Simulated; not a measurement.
# EuCo2P2 (I4/mmm): a series of runs

The runs below take EuCo2P2 through relaxation of cell and atoms, single point, with BLYP+D4, PBE, RPBE.

All numbers are computed with an electronic-structure code; they aren't measurements. Logs are shortened: lines on timing, memory, paths and dates and some standing lists are left out, and cuts for length are marked.

## (1) Starting point

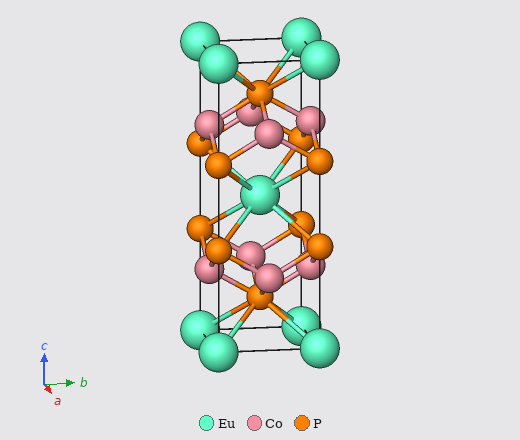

The structure, seen slightly off an axis (europium green, cobalt pink, phosphorus orange).

The cell is a database's computed one.

## (2) Relaxation of cell and atoms, BLYP+D4, collinear spin, ferromagnetic start

Contents of input.yaml:

```yaml
crystal:
  lattice:
    - [-1.8907567861, 1.8907567861, 5.4349555715]
    - [1.8907567861, -1.8907567861, 5.4349555715]
    - [1.8907567861, 1.8907567861, -5.4349555715]
  atoms:
    - { symbol: Eu, position: [0.0, 0.0, 0.0], spin: 7.0 }
    - { symbol: Co, position: [0.25, 0.75, 0.5], spin: 2.0 }
    - { symbol: Co, position: [0.75, 0.25, 0.5], spin: 2.0 }
    - { symbol: P, position: [0.35210118, 0.35210118, 0.0] }
    - { symbol: P, position: [0.64789882, 0.64789882, 0.0] }
hamiltonian:
  xc: blyp
  pseudopotentials: { kind: paw }
  dispersion: d4
magnetization:
  spin_polarized: true
kpoints:
  mp_grid: { grid: [10, 10, 10] }
scf:
  occupations: { method: fermi_dirac, width: 0.05 }
output:
  forces: true
  stress: true
relax:
  f_tol: 0.01
  max_steps: 40
  cell: { stress_tol: 0.05 }
```

Potentials or basis: built-in PAW.

Started as:

```sh
$ dft run input.yaml --threads 2 --pin off --max-ram 5632MiB --backend cpu --events-out ev --progress --plain --runs-dir out
```

The program printed:

```text
Warning: RAYON_NUM_THREADS=2 ignored (pool sized by the plan → 2); use --threads N
basis.fft_grid_basis auto: the FFT boxes are laid along the combinations [[1, 0, 1], [0, 1, 1], [0, 0, 1]] of the cell's own vectors, 3.782, 3.782 and 6.057 Å long. The dense box has 27×27×45 points. Along the cell's own vectors, as sized, it would have 45×45×45, 2.78 times as many. Of the 16 symmetry operations that the crystal satisfies within crystal.symmetry.tolerance (time reversal apart; of a slab, those that keep its plane) the dense box along the cell's own vectors carries 16, and the one as laid loses 12 of those. basis.fft_grid_basis: typed keeps the cell's own vectors: state it where this run's energies or levels are differenced outside the engine with another run's, or held beside a run that keeps those vectors.
Engine: dft, x86_64-unknown-linux-gnu
Pseudopotentials: kind: paw
Pseudopotential: Eu, paw, valence charge 17, recommended cutoff 420 eV (normal), Eu.paw
Pseudopotential: Co, paw, valence charge 17, recommended cutoff 420 eV (normal), Co.paw
Pseudopotential: P, paw, valence charge 5, recommended cutoff 420 eV (normal), P.paw
Functional definition: BLYP
  parameter beta = 0.0042
  parameter a = 0.04918
  parameter b = 0.132
  parameter c = 0.2533
  parameter d = 0.349
  exchange = b88_x(beta = beta)
  correlation = lyp_c(a = a, b = b, c = c, d = d)
Crystal: 5 atoms, lattice volume = 77.719 Å³
Basis set: ecut = 420 eV, 1503 PW (Γ), FFT grids on a1+a3, a2+a3, a3, exchange–correlation on 54×54×90 points (8 copies of the dense FFT grid, shifted against one another)
Bands: 44, of which v1, the nominal top of the filled ones, is band 31 counted from 1 (30 counted from 0)
Symmetry: 16 space group operations
Space group: I4/mmm (ITA 139), of the structure as read, at distance tolerance 4.3e-5 Å
Magnetic group: BNS 139.531 (UNI 1191), of the structure as read, at distance tolerance 4.3e-5 Å
k-points: 102 of 1000
Non-local potential: Eu, projectors of the file, l = 0: 3, l = 1: 2, l = 2: 2, l = 3: 3
Non-local potential: Co, projectors of the file, l = 0: 3, l = 1: 2, l = 2: 3, l = 3: 1
Non-local potential: P, projectors of the file, l = 0: 2, l = 1: 2, l = 2: 2
PAW form: soft (Blöchl's): semilocal exchange-correlation on the pseudo side does not see the compensation charge
PAW frozen core: Eu, regenerated for the run's functional, and the local potential with it (the file was generated under x = pbe(κ = 0.804, μ = 0.2195149727645171), c = pbe(β = 0.06672455060314922))
PAW frozen core: Co, regenerated for the run's functional, and the local potential with it (the file was generated under x = pbe(κ = 0.804, μ = 0.2195149727645171), c = pbe(β = 0.06672455060314922))
PAW frozen core: P, regenerated for the run's functional, and the local potential with it (the file was generated under x = pbe(κ = 0.804, μ = 0.2195149727645171), c = pbe(β = 0.06672455060314922))
PAW one-centre angular grid: Eu, 590 points (default); XC on 64 Gauss nodes
PAW one-centre angular grid: Co, 590 points (default); XC on 64 Gauss nodes
PAW one-centre angular grid: P, 110 points (default); XC on 64 Gauss nodes
Initial density: superposition of atomic densities (chi_scale 0.1, normalization cell)
Starting moments: Σ|m| = 11 μB on 3 of 5 sites
Initial wavefunctions: pseudopotential atomic-orbital guess
Functional: x = b88, c = lyp
SCF iter   1: F=—  HF=-20578.925160 eV  |F-HF|=—  |Δ(HF+E_count)|=         —  Δρ=4.68e-2 (↑4.68e-2 ↓2.71e-2)  dr2=2.16e0  dr2_m=4.94e-1  M=9.688 μB ∫|m|=9.939 μB  β_m=0.30  ethr=3.10e-3  ⟨swp⟩=6.4  Hψ=37762  notcnv=0  defer=15
[... 137 lines left out ...]
SCF iter  12: F=-20583.312190 eV  HF=-20583.312190 eV  |F-HF|=7.28e-12  |Δ(HF+E_count)|=    0.00e0  Δρ=8.32e-8 (↑8.32e-8 ↓3.81e-8)  dr2=1.13e-11  dr2_m=4.27e-13  M=7.427 μB ∫|m|=7.564 μB  ethr=1.00e-12  ⟨swp⟩=2.7  Hψ=25938  notcnv=0
SCF 7 converged in 12 iterations: F = -20583.312190 eV  dr2 = 1.13e-11
relax step   7: F+E_penalty+E_count = -20583.31219027 eV  Δ(F+E_penalty+E_count) = -3.431e-5 eV  max|allowed force component| = 1.305e-4 eV/Å  Δτ_max = 0.0000 Å  P = -0.001 GPa  Ω = 77.134 Å³  stress off target by 4.17e-2 GPa  SCF on the basis re-selected at this cell (its energy is not comparable with the rows above)  (12 SCF iters)
basis re-selected at this cell: Δ(F+E_penalty+E_count) = -3.431e-5 eV, ΔP = +0.004 GPa vs the last step (what re-selecting the basis moved, of the pressure what is left beyond the Pulay correction that the steps carried, after the strain that the cell walked since its last selection, with what the two solves' SCF thresholds leave and, on support functions, any second-order correction that the steps lacked; it is no measure of the basis error at this ecutwfc). The dense FFT grid was sized anew with the basis: this SCF ran on 25×25×45 points, the steps before it on 27×27×45, so part of this shift can come from that change (see relax.cell in the input reference). This SCF's stress stands 4.17e-2 GPa from its target on what of the cell is left free (relax.cell.stress_tol is 5.00e-2 GPa) and its largest allowed force component is 1.30e-4 eV/Å (relax.f_tol is 1.00e-2 eV/Å): within both
SCF converged after 12 iterations
Magnetization: 7.4269 μB (34.2135 up, 26.7865 down)
Absolute magnetization: 7.5645 μB (∫|ρ↑−ρ↓|, with the PAW one-centre terms)
Spin contamination: 0.0731 ħ² per cell (⟨S²⟩ above its minimum at these occupations)
Per-site moments (μB) at R_I (Å): [(6.670275284653341, 1.2684610551149735), (0.29933195002227964, 0.9118043752872435), (0.29933195002227947, 0.9118043752872435), (-0.015305994684273424, 0.9118043752872435), (-0.015305994684272928, 0.9118043752872439)]
Free energy (F): -20583.312190 eV
Harris-Foulkes:  -20583.312190 eV  (|F-HF|=7.28e-12)
Internal energy: -20583.275477 eV  (E = F + TS)
E sigma→0 (E₀):  -20583.293834 eV
Entropy (-TS):   -0.036713 eV (-7.343 meV/atom)
Fermi energy:    15.095851 eV
--- Per-component energies (eV) ---
  E_band       = -478.279341
  E_kinetic    = 1421.195133
  E_local      = -9852.177374  (includes V_loc(G=0)·N_el)
  E_nonlocal   = 1441.957992
  E_hartree    = 4228.032854
  E_xc         = -617.769164
  E_vxc        = -732.693494  (∫ρ·V_xc dr)
  E_paw        = -10611.564115  (= ΣΔE_a)
  E_vpaw       = -1212.627081  (= ΣTr[D̂ρ^β])
  E_aug_tail   = 0.000129  (compensation charges beyond the density's cutoff)
  E_ewald      = -6589.245183
  E_disp       = -3.900753  (pairwise vdW)
  E_core_change = 0.195004  (= ΣΔE_core)
  E_smearing   = -0.036713  (= −TS)
  E_closure    = 0.000000  (closes the sum)
  Σ components = -20583.312190   (vs F -20583.312190, Δ=0.00e0)
--- Forces (eV/Å), atoms counted from 1 ---
  atom   1  Eu     0.00000000     0.00000000    -0.00000000
  atom   2  Co     0.00000000     0.00000000     0.00000000
  atom   3  Co    -0.00000000     0.00000000     0.00000000
  atom   4  P      0.00000000     0.00000000     0.00013048
  atom   5  P      0.00000000    -0.00000000    -0.00013048
  max |Σ_I F_I| component: 6.94e-18 eV/Å
--- Stress (GPa, compression-positive) ---
       -0.022428      -0.000000       0.000000
       -0.000000      -0.022428       0.000000
       -0.000000       0.000000       0.041732
  P = ⅓ Tr σ = -0.0010 GPa (-0.010 kbar)
--- Relaxed structure (6 steps of the walk, 6 accepted, 1 SCFs on fresh bases) ---
  F+E_penalty+E_count = -20583.31219027 eV   max|allowed force component| = 1.305e-4 eV/Å   (the final SCF, on the basis selected at the relaxed cell)
  cell:  # Å, volume = 77.1342 Å³
    - [-1.8601026754600896, 1.8601026754600896, 5.573310929530681]
    - [1.8601026754600896, -1.8601026754600896, 5.573310929530681]
    - [1.8601026754600896, 1.8601026754600896, -5.573310929530681]
  atoms:
    - { symbol: Eu, position: [-1.1969211062230803e-20, -1.1969211062230688e-20, -5.87686003886977e-35] }
    - { symbol: Co, position: [0.24999999999999997, 0.7500000000000001, 0.5000000000000001] }
    - { symbol: Co, position: [0.7500000000000001, 0.24999999999999997, 0.5000000000000001] }
    - { symbol: P, position: [0.35713284175966725, 0.35713284175966725, 1.6685254997999296e-34] }
    - { symbol: P, position: [0.6428671582403327, 0.6428671582403327, 2.5567176163348353e-34] }
```

Wall time 99 s (2 threads of AMD EPYC 9R14 (Zen 4), shared host); peak memory 1 GiB.

What came out:

```
Free energy                            : -20583.3122 eV
Relaxed volume                         : 15.43 Å³/atom
Relaxed cell                           : a = 6.163 Å, b = 6.163 Å, c = 6.163 Å, α = 144.87°, β = 144.87°, γ = 50.53°
Space group after relaxing (to 0.05 Å) : I4/mmm (No. 139)
Energy gained by relaxing              : 10.2 meV/atom
Ionic steps                            : 7
Pressure after relaxing                : 0.0 GPa
Net moment                             : 7.43 μB per cell
Absolute moment                        : 7.56 μB per cell
Site moments                           : Eu +6.67; Co +0.30; P -0.02 μB
```

Step by step:
```csv
step,energy change (eV),largest force (eV/Å),volume (Å³)
1,0.0000,0.7318,77.72
2,-0.0399,0.1948,76.11
3,-0.0481,0.0058,76.75
4,-0.0503,0.0337,77.19
5,-0.0508,0.0140,77.20
6,-0.0509,0.0003,77.13
7,-0.0509,0.0001,77.13
```

Final structure:
```
CELL_PARAMETERS angstrom
-1.86010 1.86010 5.57331
1.86010 -1.86010 5.57331
1.86010 1.86010 -5.57331
ATOMIC_POSITIONS crystal
Eu 0.00000 0.00000 0.00000
Co 0.25000 0.75000 0.50000
Co 0.75000 0.25000 0.50000
P 0.35713 0.35713 0.00000
P 0.64287 0.64287 0.00000
```

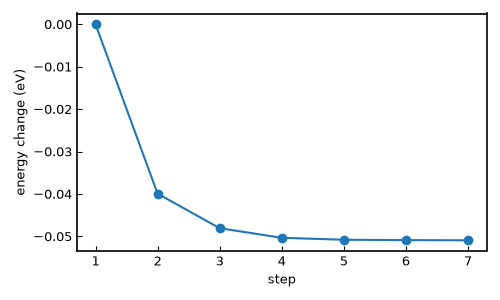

Energy along the run.

Caveat: the plane-wave basis is chosen anew once the cell has moved, so the energies of steps on either side of that aren't comparable; spin-orbit coupling is left out, which moves the levels of the heavy elements; without U or exact exchange the open f shell lies at the Fermi level, which spoils levels, moments and volumes; the PAW data sets come from PBE, with cores solved anew for the run's functional, which leaves a small shift of forces and pressure. The state reached can hang on the start; a lower one may exist.

## (3) Single point, PBE, collinear spin, ferromagnetic start

Changes to input.yaml since step 2:

```diff
@@ -12,5 +12,4 @@
 hamiltonian:
-  xc: blyp
+  xc: pbe
   pseudopotentials: { kind: paw }
-  dispersion: d4
 magnetization:
@@ -20,3 +19,3 @@
 scf:
-  occupations: { method: fermi_dirac, width: 0.05 }
+  occupations: { method: gaussian, width: 0.015 }
 output:
@@ -24,5 +23,2 @@
   stress: true
-relax:
-  f_tol: 0.01
-  max_steps: 40
-  cell: { stress_tol: 0.05 }
+  eigenvalues: true
```

Potentials or basis: built-in PAW.

Started as:

```sh
$ dft run input.yaml --threads 2 --pin off --max-ram 5632MiB --backend cpu --events-out ev --progress --plain --runs-dir out
```

It took 26 s on 2 threads of AMD EPYC 9R14 (Zen 4), shared host; peak memory 1 GiB.

Results (log left out):

```yaml
Free_energy: -20534.7680 eV
Pressure: 1.3 GPa
Largest_force: 0.628 eV/Å
Band_gap_on_the_k_mesh: none (metal or under the smearing width)
Net_moment: 7.78 μB per cell
Absolute_moment: 7.96 μB per cell
Site_moments: Eu +6.68; Co +0.46; P -0.02 μB
```

Forces in eV/Å, atoms in the order of the input:
```
Eu   0.000  0.000  0.000
Co   0.000  0.000  0.000
Co   0.000  0.000  0.000
P    0.000  0.000  0.628
P    0.000  0.000 -0.628
```

Stress tensor (GPa, compression positive):
```
0.89 0.00 0.00
0.00 0.89 0.00
0.00 0.00 2.05
```

Levels at points of the mesh, in eV from the Fermi level:
Spin up:
| k point | band 31 | band 32 | band 33 | band 34 | band 35 | band 36 | band 37 | band 38 |
| --- | --- | --- | --- | --- | --- | --- | --- | --- |
| (0.00, 0.00, 0.00) | -0.41 | -0.40 | -0.35 | -0.35 | -0.30 | 2.22 | 2.22 | 3.33 |
| (0.00, 0.00, -0.50) | -0.41 | -0.38 | -0.38 | -0.37 | -0.35 | -0.35 | 0.00 | 3.50 |
| (0.00, -0.50, 0.00) | -0.38 | -0.35 | -0.35 | 0.18 | 0.32 | 1.05 | 1.64 | 2.84 |
| (-0.50, -0.50, -0.50) | -0.49 | -0.38 | -0.14 | -0.14 | 0.45 | 0.59 | 2.10 | 2.10 |
Spin down:
| k point | band 22 | band 23 | band 24 | band 25 | band 26 | band 27 | band 28 | band 29 | band 30 | band 31 |
| --- | --- | --- | --- | --- | --- | --- | --- | --- | --- | --- |
| (0.00, 0.00, 0.00) | -1.37 | -1.22 | -1.04 | -0.72 | -0.72 | 0.18 | 0.51 | 2.14 | 2.14 | 3.41 |
| (0.00, 0.00, -0.50) | -2.23 | -2.09 | -1.50 | -1.14 | -1.14 | -1.06 | -0.94 | 0.39 | 0.42 | 3.96 |
| (0.00, -0.50, 0.00) | -1.95 | -1.92 | -1.90 | -1.37 | -1.23 | 0.69 | 0.83 | 0.91 | 1.71 | 3.40 |
| (-0.50, -0.50, -0.50) | -1.82 | -1.02 | -0.55 | -0.50 | -0.50 | 0.18 | 0.43 | 1.42 | 2.46 | 2.46 |

Caveat: spin-orbit coupling is left out, which moves the levels of the heavy elements; without U or exact exchange the open f shell lies at the Fermi level, which spoils levels, moments and volumes. The state reached can hang on the start; a lower one may exist.

## (4) Relaxation of cell and atoms, RPBE, collinear spin, ferromagnetic start

Changes to input.yaml since step 3:

```diff
@@ -12,3 +12,3 @@
 hamiltonian:
-  xc: pbe
+  xc: rpbe
   pseudopotentials: { kind: paw }
@@ -19,3 +19,3 @@
 scf:
-  occupations: { method: gaussian, width: 0.015 }
+  occupations: { method: fermi_dirac, width: 0.05 }
 output:
@@ -23,2 +23,5 @@
   stress: true
-  eigenvalues: true
+relax:
+  f_tol: 0.01
+  max_steps: 40
+  cell: { stress_tol: 0.05 }
```

Started as:

```sh
$ dft run input.yaml --threads 2 --pin off --max-ram 5632MiB --backend cpu --events-out ev --progress --plain --runs-dir out
```

Wall time 2.1 min (2 threads of Intel Xeon Platinum 8488C (Sapphire Rapids), shared host); peak memory 1 GiB.

Results (log left out):

```
Free energy                            : -20561.6451 eV
Relaxed volume                         : 16.04 Å³/atom
Relaxed cell                           : a = 6.203 Å, b = 6.203 Å, c = 6.203 Å, α = 144.46°, β = 144.46°, γ = 51.13°
Space group after relaxing (to 0.05 Å) : I4/mmm (No. 139)
Energy gained by relaxing              : 11.5 meV/atom
Ionic steps                            : 8
Pressure after relaxing                : 0.0 GPa
Net moment                             : 7.72 μB per cell
Absolute moment                        : 7.90 μB per cell
Site moments                           : Eu +6.70; Co +0.42; P -0.02 μB
```

The path:
| step | energy change (eV) | largest force (eV/Å) | volume (Å³) |
| --- | --- | --- | --- |
| 1 | 0.0000 | 0.7422 | 77.72 |
| 2 | -0.0446 | 0.3745 | 79.54 |
| 3 | -0.0560 | 0.0422 | 79.92 |
| 4 | -0.0562 | 0.0003 | 80.23 |
| 5 | -0.0562 | 0.0007 | 80.18 |
| 6 | -0.0577 | 0.0012 | 80.18 |
| 7 | -0.0577 | 0.0009 | 80.21 |
| 8 | -0.0577 | 0.0009 | 80.21 |

Final structure:
```
Eu Co P
1.0
    -1.89302    1.89302    5.59593
     1.89302   -1.89302    5.59593
     1.89302    1.89302   -5.59593
Eu Co P
1 2 2
Cartesian
  0.0000 0.0000 0.0000
  1.8930 0.0000 2.7980
  0.0000 1.8930 2.7980
  0.0000 0.0000 3.9685
  0.0000 0.0000 7.2234
```

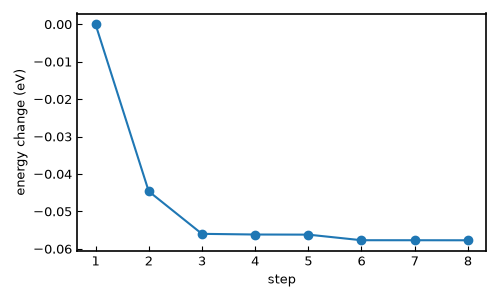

Energy along the run.

Caveat: the plane-wave basis is chosen anew once the cell has moved, so the energies of steps on either side of that aren't comparable; spin-orbit coupling is left out, which moves the levels of the heavy elements; without U or exact exchange the open f shell lies at the Fermi level, which spoils levels, moments and volumes; the PAW data sets come from PBE, with cores solved anew for the run's functional, which leaves a small shift of forces and pressure.

## (5) Summary

```csv
task,level,cell,smearing,pressure (GPa),moment (μB),relaxed volume (Å³/atom)
relaxation of cell and atoms,BLYP+D4,relaxed,fermi-dirac 0.05 eV,0.0,7.43,15.43
single point,PBE,as given,gaussian 0.015 eV,1.3,7.78,-
relaxation of cell and atoms,RPBE,relaxed,fermi-dirac 0.05 eV,0.0,7.72,16.04
```

Alike in all rows: potentials or basis built-in PAW; spin collinear, ferromagnetic start; k mesh 10 × 10 × 10; cutoff (eV) 420.

Caveats: spin-orbit coupling is left out, which moves the levels of the heavy elements; without U or exact exchange the open f shell lies at the Fermi level, which spoils levels, moments and volumes; the plane-wave basis is chosen anew once the cell has moved, so the energies of steps on either side of that aren't comparable (some runs); the PAW data sets come from PBE, with cores solved anew for the run's functional, which leaves a small shift of forces and pressure (some runs).

Absolute energies hang on the potentials; compare differences alone.
